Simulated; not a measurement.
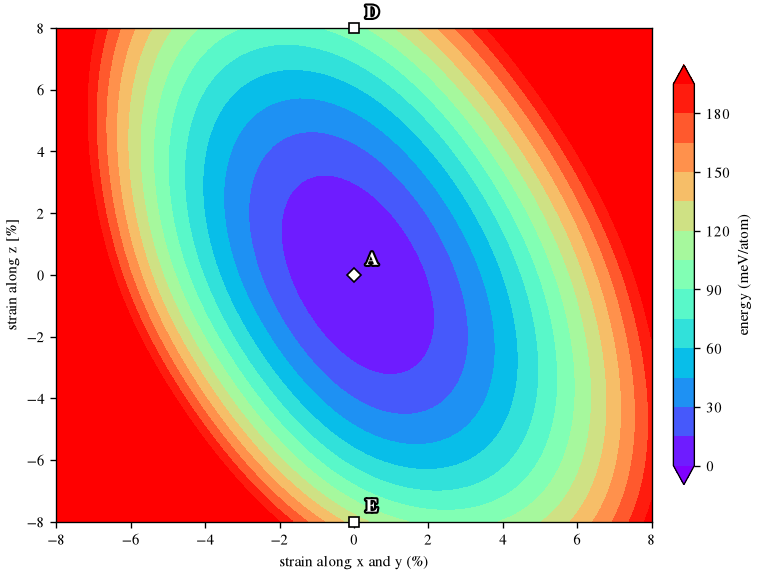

WS2 (P6_3/mmc, No. 194; 6 atoms in the cell). The cell is strained homogeneously, by one strain along x and y and another along z, with fractional coordinates fixed (x along [1 0 0], z along [0 0 1] of the conventional cell). The first coordinate is: strain along x and y; the second: strain along z. Grid: 5 × 5 points. Points are written as (first, second). Energies are in meV/atom, from the lowest grid point. The calculation used DFT PBE+D3(BJ), scalar-relativistic, plane waves, PAW. Settings: cutoff 420 eV, k-mesh 12×12×4 in the order of the run's cell vectors, gaussian smearing 0.05 eV, no spin polarisation.

Drawn: filled contours, one colour for all values above the top of the scale, lettered points. Between grid points the surface is interpolated.

### Rank the lettered points by energy, lowest first.

A (0 meV/atom), D (100 meV/atom), E (128 meV/atom).
